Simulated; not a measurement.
MoF₆

The calculation's input:

```
crystal:
  lattice:
    - [-3.4026764129, 3.4026764129, 3.4026764129]
    - [3.4026764129, -3.4026764129, 3.4026764129]
    - [3.4026764129, 3.4026764129, -3.4026764129]
  atoms:
    - { symbol: Mo, position: [0.0, 0.0, 0.0] }
    - { symbol: F, position: [0.7309377657, 0.7309377657, 0.0] }
    - { symbol: F, position: [0.2690622343, 0.2690622343, 0.0] }
    - { symbol: F, position: [0.0, 0.2690622343, 0.2690622343] }
    - { symbol: F, position: [0.0, 0.7309377657, 0.7309377657] }
    - { symbol: F, position: [0.7309377657, 0.0, 0.7309377657] }
    - { symbol: F, position: [0.2690622343, 0.0, 0.2690622343] }
kpoints:
  mp_grid: { grid: [6, 6, 6] }
hamiltonian:
  xc: r2scan
  dispersion: rvv10
scf:
  occupations: { method: fermi_dirac, width: 0.03 }
relax:
  f_tol: 0.01
  cell: {}
  max_steps: 120
output:
  write_density: true
  write_potential: true
  elf: true
  volumetric_format: npy
```

Command:

```sh
dft run input.yaml --threads 4 --pin off --max-ram 4608MiB --backend cpu --events-out ev --progress --plain --runs-dir out
```

Below, planes, directions and counts refer to the conventional cell (a = 6.32 Å, b = 6.32 Å, c = 6.32 Å, α = 90.00°, β = 90.00°, γ = 90.00°).

The fields are those of the run's last geometry, not of the input's.

Space group Im-3m; a structure from a database of computed crystals, not necessarily the ambient phase; started from the database structure prototype, which need not be the ambient phase; computed without spin polarisation.

Method: DFT, r2SCAN+rVV10, plane waves, PAW.

Question: Predict the valence pseudo-density and electron localisation function between the atoms.

Answer: Mo–F (1.83 Å): ρ is about 1.3 e/Å³ halfway; the ELF peaks at about 0.75 in the valence shell of F, 0.5 Å from its nucleus, and drops to about 0.25 between the two atoms (no localised pair shows between them).

Question: Does the calculation make it a metal, or give it a gap?

Answer: It is gapped, with a Kohn–Sham gap of 4.7 eV on the k-point mesh, an upper bound to the gap of this method.

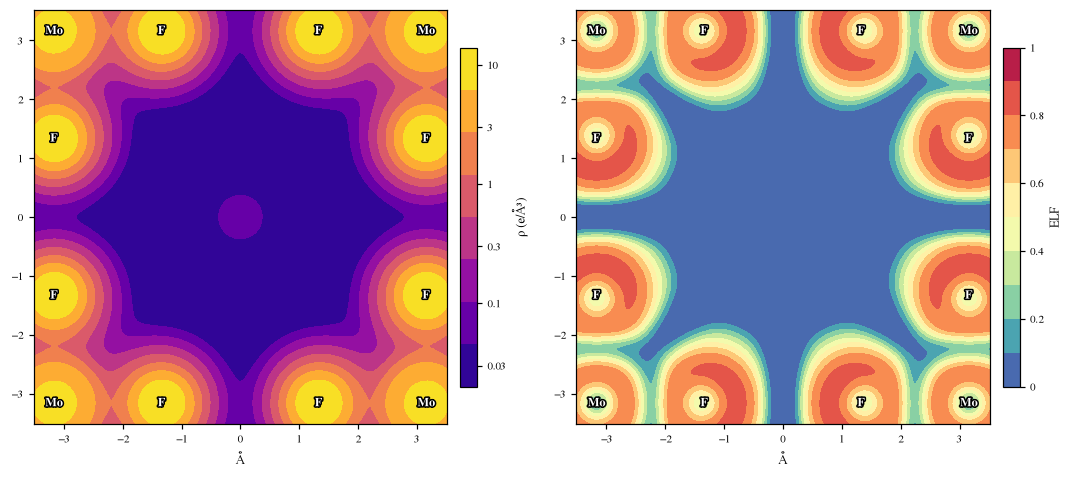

Computed valence pseudo-density and electron localisation function on the (010) plane of the conventional cell, in this order. 

Core electrons are frozen (PAW), and the valence fields are smoothed inside the atomic spheres.

Cost: the r2SCAN+rVV10 relaxation behind this (7 atoms in its input) took 38 s on 4 threads of Arm Neoverse V2, with a peak memory of 1.1 GiB. The host was shared, and the program was a development build.
